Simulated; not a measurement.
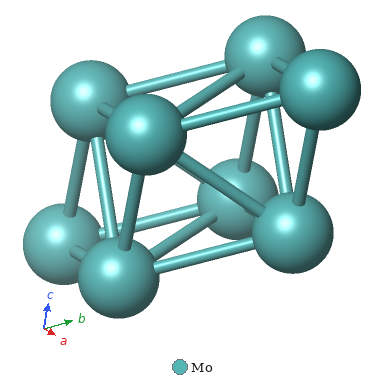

System: Mo, space group Fm-3m (No. 225). The picture shows the cell.

The given structure:
```yaml
crystal:
  lattice:
    - [0.00000, 2.01500, 2.01500]
    - [2.01500, 0.00000, 2.01500]
    - [2.01500, 2.01500, 0.00000]
  atoms:
    - { symbol: Mo, position: [0.00000, 0.00000, 0.00000] }
```

Calculation: biaxial strain in the xy plane and strain along z of a crystal, fractional coordinates fixed, by plane-wave density functional theory with PAW datasets, free energies less that of the undisturbed cell. Level: PBE, no spin polarisation.

```json
{"setting": "wave cutoff", "value": "420 eV"}
{"setting": "k mesh", "value": "20×20×20"}
{"setting": "occupations", "value": "Gaussian"}
{"setting": "smearing width", "value": "0.15 eV"}
{"setting": "k shift", "value": "(0, 0, 0) (mesh steps)"}
{"setting": "start", "value": "as given"}
```

Predict the map of the energy change over strain zz and strain xx = yy. The grid: strain zz −0.08, −0.04, 0, 0.04, 0.08 ; strain xx = yy −0.08, −0.04, 0, 0.04, 0.08.

At the origin a neighbouring grid point lies 29 meV/atom lower, so the given structure isn't at the minimum of this landscape. The energy change is least, −101 meV/atom, at strain zz of −0.08 and strain xx = yy of 0.04, and largest, 726 meV/atom, at strain zz of −0.08 and strain xx = yy of −0.08.

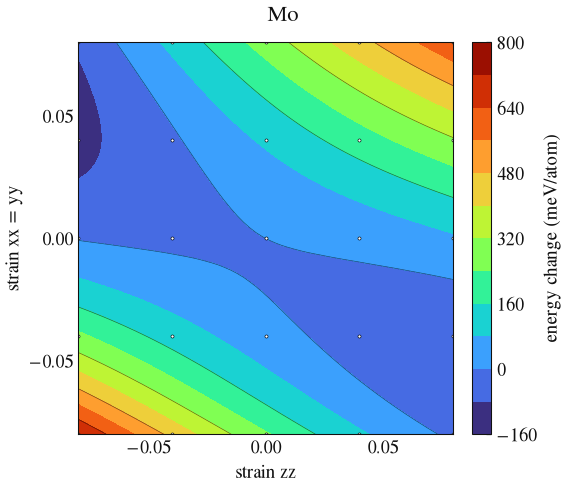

Note: reference crystal is not relaxed.

Timing: 25 of the runs behind this (PBE single point) took 0.94 to 4 s of wall time each (median 2.6 s), on one thread (processor not recorded). Launch command: `dft run input.yaml --threads 1 --pin off --max-ram 1228MiB --backend cpu --events-out ev --progress --plain --runs-dir out`. The program was a development build.
